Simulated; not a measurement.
Input structure:

```yaml
crystal:
  lattice:
    - [4.97438, 0.00000, 0.00000]
    - [0.00000, 5.25000, 0.00000]
    - [0.00000, 0.00000, 5.52562]
  atoms:
    - { symbol: Zr, position: [0.00000, 0.00000, 0.00000] }
    - { symbol: S, position: [0.50000, 0.00000, 0.00000] }
    - { symbol: Zr, position: [0.00000, 0.50000, 0.50000] }
    - { symbol: S, position: [0.50000, 0.50000, 0.50000] }
    - { symbol: Zr, position: [0.50000, 0.00000, 0.50000] }
    - { symbol: S, position: [0.00000, 0.00000, 0.50000] }
    - { symbol: Zr, position: [0.50000, 0.50000, 0.00000] }
    - { symbol: S, position: [0.00000, 0.50000, 0.00000] }
```

Summarise the structure in words.

Answer. Its composition is ZrS. The lattice is face-centred orthorhombic and the space group Fmmm (No. 69). There are 8 atoms in the cell: 4 Zr, 4 S. Zr bonds to six S in a distorted octahedral arrangement at 2.49 to 2.76 Å. Each S has six Zr in a distorted octahedral arrangement at 2.49 to 2.76 Å. Some metal-metal contacts may not be counted. The bonds build a three-dimensional framework.

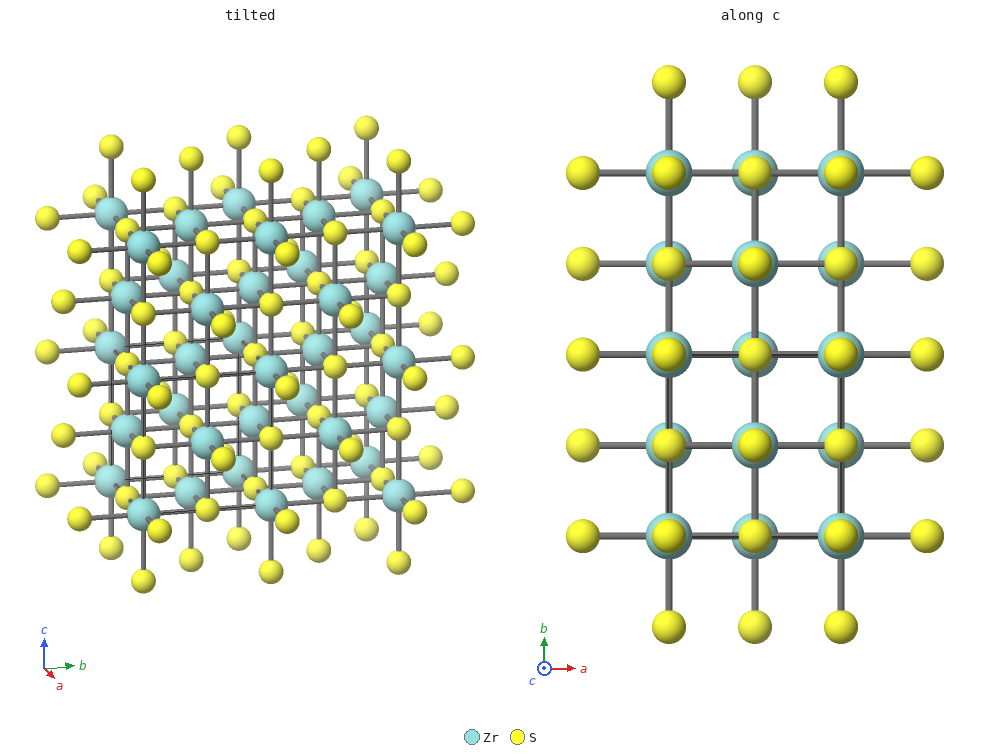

Drawn in the ball-and-stick manner and seen slightly off an axis and along the c axis. The solid frame is a single conventional unit cell within a 1×2×2 block. Some atoms of the next cells are drawn as well.

It derives from a structure as deposited in the Crystallography Open Database. The cell was then strained or its atoms displaced on purpose. A calculation with the program used it as input.

Cost: the r2SCAN single point behind this (2 atoms in its input) took 91 s (wall time) on one thread of Intel Xeon at 2.5 GHz (Skylake/Cascade Lake), with a peak memory of 0.8 GiB. The command was `dft run input.yaml --threads 1 --pin off --max-ram 2560MiB --backend cpu --events-out ev --progress --plain --runs-dir out`. The host was shared, and the program was a development build.
